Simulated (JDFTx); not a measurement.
**Energy of HfC along an even scaling of the cell**

System: HfC (2 atoms in the cell).
Method: Kohn-Sham DFT of a periodic cell, PBEsol, PseudoDojo-SR-PBEsol-0.4.1-standard, no spin polarisation (JDFTx 1.7.0 (patched build)).

The 7 runs differ only in the geometry, by an even scaling of the cell at fixed fractional positions. The structure derives from an entry of the Crystallography Open Database.

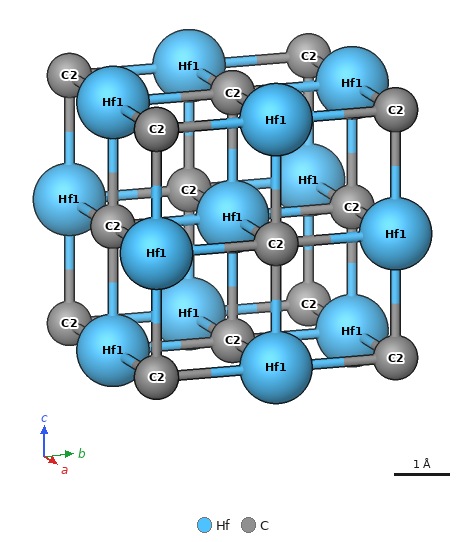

Figure 1. The structure of run 4 (ball-and-stick view of the cell 4 times as large as that of the calculation, set on its symmetry axes, seen slightly off an axis; atoms are numbered from 1 in the order of the input). An atom can appear more than once, as a periodic image.

### Input of run 4
```
lattice \
    0.0000000000     4.3936132398     4.3936132398 \
    4.3936132398     0.0000000000     4.3936132398 \
    4.3936132398     4.3936132398     0.0000000000
coords-type Lattice
ion Hf     0.5000000000     0.5000000000     0.5000000000 1
ion C      0.0000000000     0.0000000000     0.0000000000 1

ion-species pseudo/Hf.upf
ion-species pseudo/C.upf
elec-cutoff 41 328
elec-ex-corr gga-PBEsol
kpoint-folding 10 10 10
elec-smearing Fermi 0.0018374661
elec-n-bands 14
electronic-SCF nIterations 100 energyDiffThreshold 1e-09
electronic-minimize nIterations 30 energyDiffThreshold 1e-7
forces-output-coords Cartesian

dump-name run.$VAR
dump End Ecomponents EigStats BandEigs Kpoints Forces Stress
```

Command:
```bash
jdftx -c 1 -i HfC.in -o HfC.out
```

Lattice vectors (Å) and fractional positions of run 4:
```
   0.000000    2.325000    2.325000
   2.325000    0.000000    2.325000
   2.325000    2.325000    0.000000
Hf  0.500000  0.500000  0.500000
C   0.000000  0.000000  0.000000
```

Run 2 differs from it as follows:
```diff
-    0.0000000000     4.3936132398     4.3936132398 \
-    4.3936132398     0.0000000000     4.3936132398 \
-    4.3936132398     4.3936132398     0.0000000000
+    0.0000000000     4.3342328087     4.3342328087 \
+    4.3342328087     0.0000000000     4.3342328087 \
+    4.3342328087     4.3342328087     0.0000000000
```

### Results, with one run withheld

```csv
run,volume per atom (Å³),"free energy per atom, from the lowest run given (meV)",pressure (GPa)
1,11.814,12.49,9.67
2,12.065,?,?
3,12.317,0.00,−1.45
4,12.568,5.99,−6.22
5,12.819,19.08,−10.52
6,13.071,38.58,−14.40
7,13.322,63.87,−17.90
```

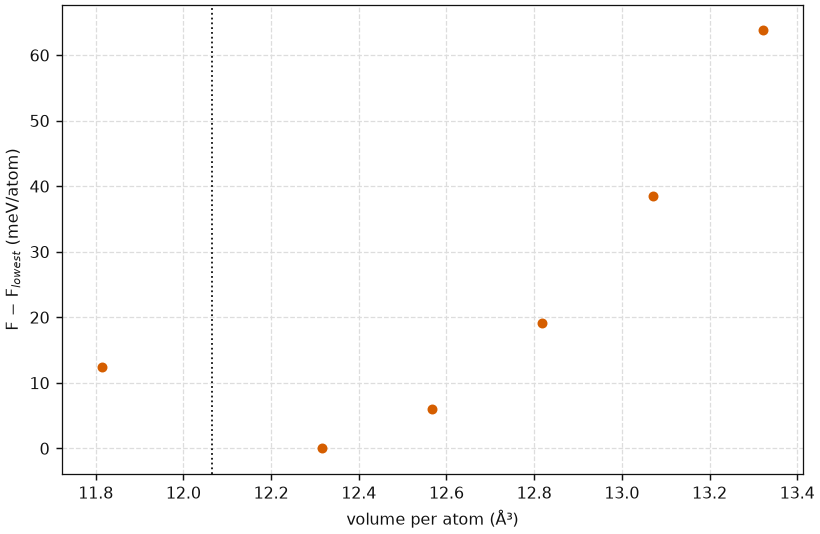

Figure 2. Free energy per atom of the runs given; the dotted line marks run 2.

Estimate the energy of run 2 from the others.

A cubic polynomial in V^(−2/3) (the Birch–Murnaghan form), fitted to the 6 runs given, misses them by at most 0.03 meV per atom. With x = V^(−2/3) − 0.18433 Å⁻², it reads F = 8.8562 − 4724.8 x + 6.0957e+05 x² + 26227 x³ (meV per atom). At run 2 it gives 1.89 meV per atom, and the run itself gives 1.88. The slope of the fit gives a pressure −dF/dV of 3.89 GPa there, and the run prints 3.82 GPa. The two needn't agree exactly: the fit is approximate, and the printed stress carries an error of its own. The fit has its minimum at 12.248 Å³ per atom, where V d²F/dV² gives 251 GPa: the bulk modulus at this level, since symmetry fixes the shape and the positions.

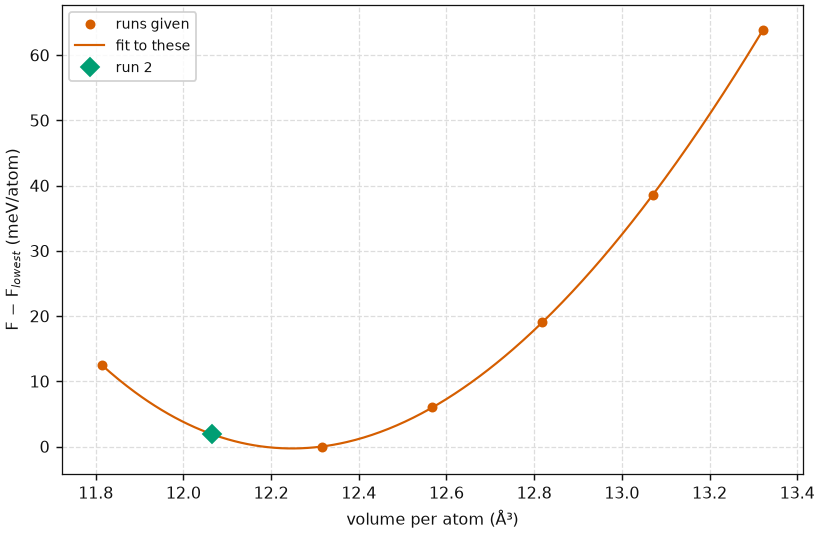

Figure 3. The fit and the withheld run.

### Some lines of the output (run 2)
```
[...]
unit cell volume = 162.842
     Etot =      -55.9257114336379999
        F =      -55.9258079096190386
	HOMO-LUMO gap: +0.005264
	Optical gap  : +0.024851 at state 28 ( [ +0.000000 +0.400000 +0.500000 ] spin 0 )
```

Notes: Spin–orbit coupling is left out, which matters for Hf.

Timing: 7 timed runs behind this (PBEsol equation of state; inputs of 2 atoms) took 30 to 37 s of wall time each (median 31 s), on one thread of Intel Xeon 6975P-C (Granite Rapids). The hosts were shared with other jobs.
